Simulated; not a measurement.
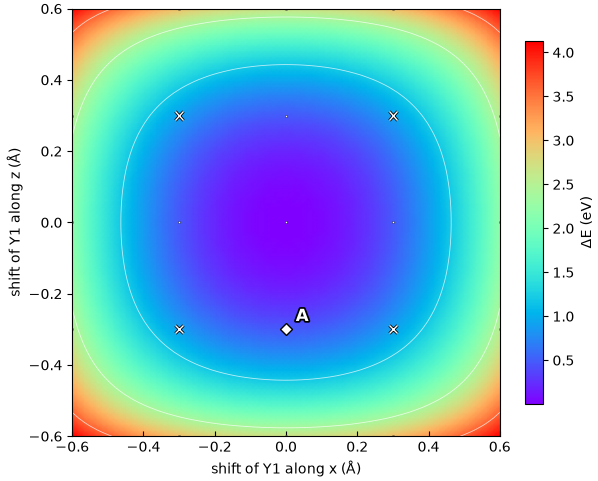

YN (P6_3/mmc, No. 194; 4 atoms in the cell). Atom Y1 is moved over a plane while all other atoms and the cell stay fixed (its periodic images move with it) (x along [1 0 0], y along [1 2 0], z along [0 0 1] of the conventional cell). Coordinates scanned: (1) shift of Y1 along x; (2) shift of Y1 along z. Grid: 5 × 5 points; 8 points were computed and 13 follow by symmetry. At 4 points there is no value. Points are written as (first, second). All energies are given in eV per cell relative to the lowest grid point. The reference cell is the one listed in the database, not relaxed at this level. The calculation used an electronic-structure code, DFT PBEsol, scalar-relativistic, plane waves, PAW. Settings: cutoff 420 eV, k-mesh 9×9×6 in the order of the run's cell vectors, gaussian smearing 0.05 eV, no spin polarisation.

The picture shows a smooth colour map with a few white contour lines, crosses at grid points without a value, dots at the grid points, the point A. Between grid points the surface is interpolated.

Which way does the force act at A, and how strong is it?

Answer. A, at (0.0 Å, −0.3 Å), is not a stationary point. The computed force is 3.7 eV/Å in the plane, pointing up in the picture (components 0.0 and 3.7 eV/Å).
